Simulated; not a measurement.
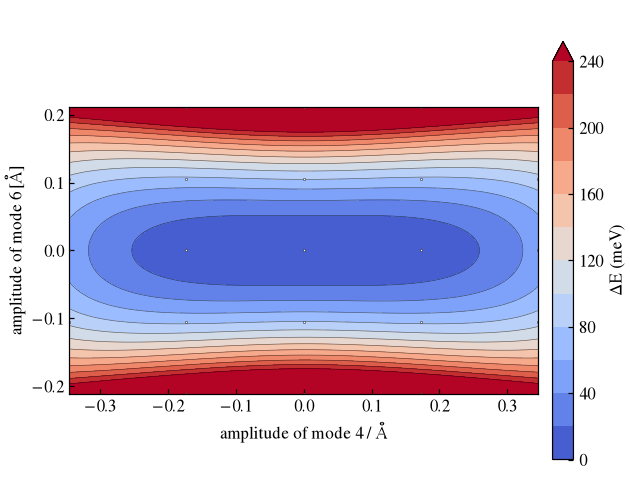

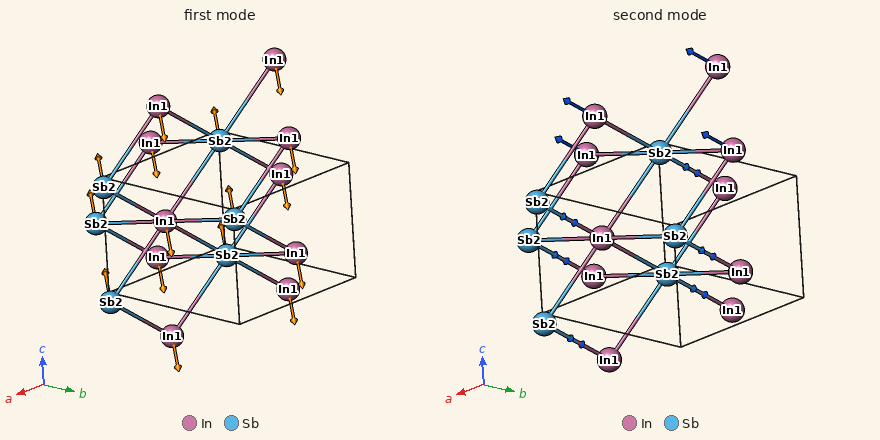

Energy landscape of InSb (Imm2, No. 44; 2 atoms in the cell). 
- The energy is mapped over two normal modes frozen in (zone-centre modes of the 2-atom cell of this scan).
- First axis: amplitude of mode 4 (14 cm⁻¹), largest displacement. Second axis: amplitude of mode 6 (128 cm⁻¹), largest displacement.
- Nothing is relaxed (the cell and all other modes fixed).
- The grid has 5 × 5 points; 15 points were computed and 10 follow by symmetry.
- Points are written as (first, second).
- Energies: meV per cell, counted from the lowest grid point.
- The calculation used DFT PBEsol, scalar-relativistic, plane waves, PAW. Settings: cutoff 420 eV, k-mesh 16×16×16, gaussian smearing 0.15 eV, no spin polarisation.

In the figure: filled contours, dots at the grid points, one colour for all values above the top of the scale. Between grid points the surface is interpolated. The second picture is the structure at the lowest point

Q: What does the map say about the system?

A: The lowest grid point is at (0.000 Å, 0.000 Å). The highest grid point, (0.000 Å, −0.211 Å), lies 399 meV above the lowest.

Time for the 15 points that were run: 21 min on 2 threads of Arm Neoverse N1, on a shared host.

PAW datasets: the set soft_1.
